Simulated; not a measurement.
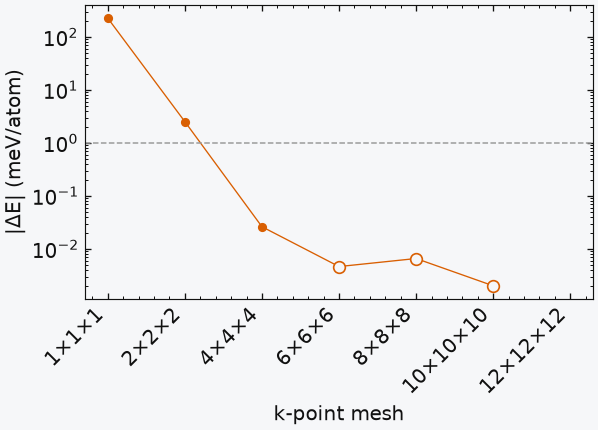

Scan of the k-point mesh.
SiO₂ (I-42d, 6 atoms in the cell); DFT PBEsol, scalar-relativistic, plane waves, PAW; cutoff 420 eV, Gaussian smearing of 0.02 eV.
ΔE is the free energy less its value at the densest setting, 12×12×12.
Dashed lines or grey bands mark the tolerance: 1 meV/atom.
On logarithmic panels, open markers lie below the reference value and filled ones above.

### What is enough for the free energy to 1 meV/atom?

The free energy is within 1 meV/atom of the densest setting's value from 4×4×4 on. It is off by 230 meV/atom at 1×1×1 and 2.5 meV/atom at 2×2×2. The system has a gap, so the error falls steeply with the mesh.

Cost: 7 timed runs behind this (PBEsol single point; inputs of 6 atoms) needed 0.7 to 33 s of wall time each (median 6.3 s), on one thread of Arm Neoverse V1. The hosts were shared, so the times are rough. The program was a development build.
